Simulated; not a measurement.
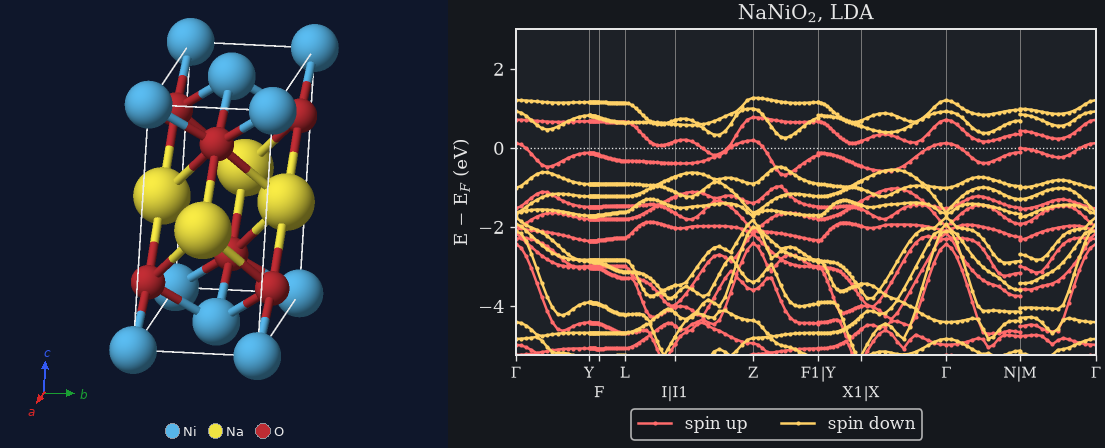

Band structure, beside the structure. Energies are counted from the Fermi level.

The material is NaNiO2, space group C2/m, 4 atoms in the primitive cell; a = 3.02 Å, b = 3.02 Å, c = 5.59 Å, α = 107.97°, β = 107.97°, γ = 56.43°.

Computed with an electronic-structure code: LDA, built-in PAW, collinear spin, ferromagnetic start, no spin-orbit coupling, 11×11×5 k mesh, 420 eV cutoff, Fermi-Dirac smearing of 0.05 eV.

Metal or insulator? Look at both spins.

A half-metal: spin-up bands cross the Fermi level, while the spin-down bands leave a gap of 0.73 eV along the path around it. The cell's moment is 1.0 μB, a whole number as a half-metal requires.

Which levels at Γ lie nearest to the Fermi level?

At Γ the nearest levels lie 1.01 eV below and 0.12 eV above the Fermi level.

The run ends ferromagnetic, with 1.00 μB a cell. A cell with one magnetic atom can't hold antiferromagnetic order, which such compounds often take. Semilocal functionals often make such compounds metallic where correlation or magnetic order opens a gap, which also shifts bond lengths. Forces of over 1 eV/Å show positions far from the minimum, so gaps and moduli don't describe the material at rest. The PAW data sets were made with another functional. The cell is at −13 GPa in this functional. In reduced coordinates of the cell that was run, Y is (−0.5, −0.5, 0), F is (−0.525, −0.525, 0.151), L is (−0.5, −0.5, 0.5), I is (−0.695, −0.305, 0.5), I1 is (−0.305, 0.305, 0.5), Z is (0, 0, 0.5), F1 is (−0.475, −0.475, 0.849), X1 is (−0.668, −0.332, 0), X is (−0.332, 0.332, 0), N is (−0.5, 0, 0) and M is (−0.5, 0, 0.5).

Run time: the LDA band structure behind this (4 atoms in its input) needed 11 s of wall time on 2 threads of Intel Xeon 6975P-C (Granite Rapids), with a peak memory of 0.61 GiB. Command: `dft run input.yaml --threads 2 --pin off --max-ram 5632MiB --backend cpu --events-out ev --progress --plain --runs-dir out`. The host was shared, so the time is rough. The program was a development build.
